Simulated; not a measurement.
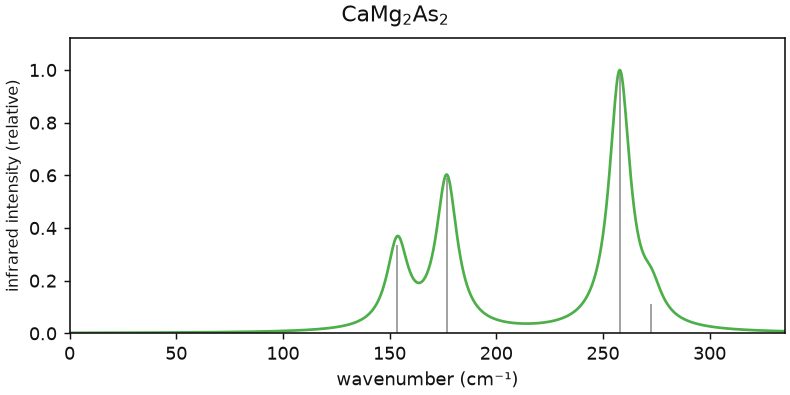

Figure. Infrared spectrum of the zone-centre phonons for CaMg₂As₂, space group P-3m1 (No. 164). Lines are broadened by Lorentzians of 12 cm⁻¹ full width; the spectrum is scaled to its strongest line. These are zero-field (TO) frequencies; inactive modes don't show.

The strongest infrared line is at 257.9 cm⁻¹, followed by 176.8 (59 % of it), 153.7 (34 % of it) and 272.8 (11 % of it).

Computed with an electronic-structure code: perturbation theory at the zone centre of a relaxed insulator, optical modes (intensities summed over a level), dielectric tensors and Born charges, a negative frequency is imaginary, spin-unpolarised plane waves. Level: PBEsol.

- periodic directions: 3
- potentials: PAW
- wave cutoff: 420 eV
- k mesh: 6×6×4

Starting cell:
```xyz
5
Lattice="4.3353 0.0000 0.0000 -2.1677 3.7545 0.0000 0.0000 0.0000 7.0314" Properties=species:S:1:pos:R:3 pbc="T T T"
Ca    0.0000    0.0000    0.0000
Mg    0.0000    2.5030    4.4625
Mg    2.1677    1.2515    2.5689
As    0.0000    2.5030    1.7333
As    2.1677    1.2515    5.2981
```

Caveats: response not fully shown to be converged on the k mesh.

Input file:
```
crystal:
  lattice:
    - [4.3353338202, 0.0, 0.0]
    - [-2.1676669101, 3.7545092222, 0.0]
    - [0.0, 0.0, 7.0314289056]
  atoms:
    - { symbol: Ca, position: [0.0, 0.0, 0.0] }
    - { symbol: Mg, position: [0.3333333333, 0.6666666667, 0.6346509088] }
    - { symbol: Mg, position: [0.6666666667, 0.3333333333, 0.3653490912] }
    - { symbol: As, position: [0.3333333333, 0.6666666667, 0.2465096532] }
    - { symbol: As, position: [0.6666666667, 0.3333333333, 0.7534903468] }
kpoints:
  mp_grid: { grid: [6, 6, 4] }
hamiltonian:
  xc: pbesol
scf:
  occupations: { method: fixed }
phonons:
  method: dfpt
  dielectric: true
  qpoints: [[0, 0, 0]]
  rigid_motions: translations
```

Command:
```bash
dft run input.yaml --threads 2 --pin off --max-ram 29491MiB --backend cpu --events-out ev --progress --plain --runs-dir out
```

Timing: the PBEsol phonon run behind this took 3.7 min of wall time on 2 threads of AMD EPYC 7R13 (Zen 3), with a peak memory of 1.9 GiB. The host was shared, so the time is rough. The program was a development build.
